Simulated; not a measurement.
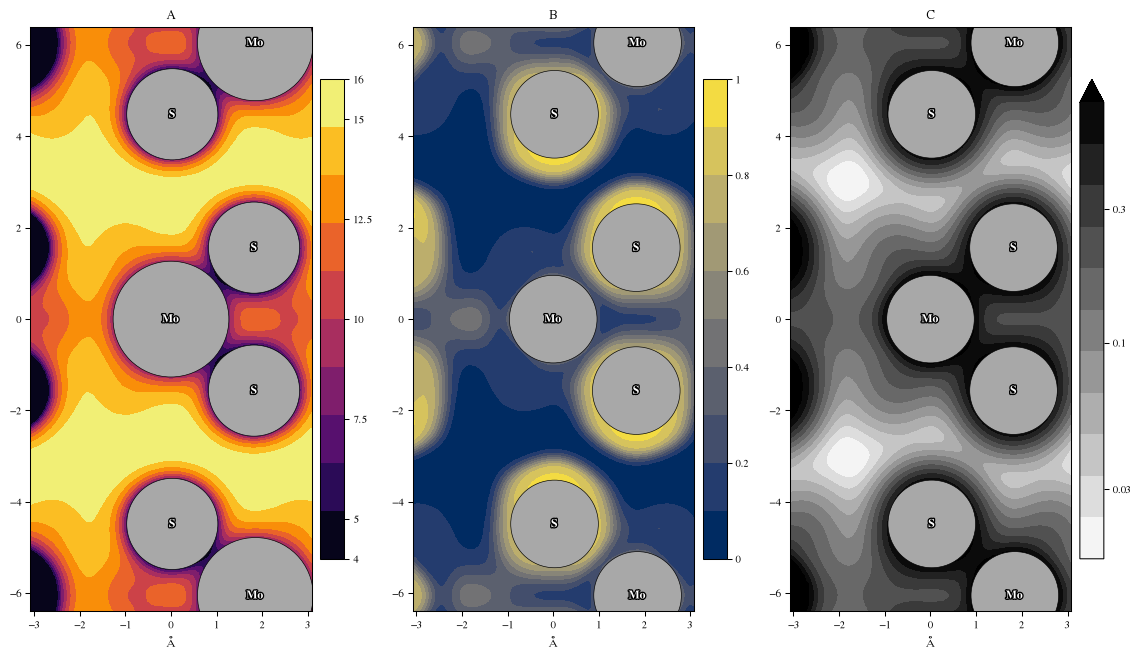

MoS₂: 3 fields on the (100) plane of the conventional cell, with unlabelled colour scales. Grey discs cover the atomic cores.

Space group C2/c; a cell that goes back to a database of computed crystals (as listed there, or changed since), not necessarily the ambient phase; computed without spin polarisation.

Theory: DFT PBE+D3(BJ), scalar-relativistic, plane waves, PAW.

### Match the panels to the quantities (electron localisation function, electrostatic potential energy of an electron and valence pseudo-density).

Panel A: electrostatic potential energy of an electron (low next to the atoms, rising into the space between them). Panel B: electron localisation function. Panel C: valence pseudo-density. From the grid: Mo–S (2.40 Å): ρ at the midpoint is about 0.61 e/Å³; the ELF peaks at about 0.85 in the valence shell of S, 0.8 Å from its nucleus, and is about 0.45 at the midpoint.

Timing: a run of the PBE+D3(BJ) relaxation behind this (6 atoms in its input) needed 2.9 min (wall time) on one thread of Intel Xeon Platinum 8488C (Sapphire Rapids), with a peak memory of 0.95 GiB. The host was shared, and the program was a development build.
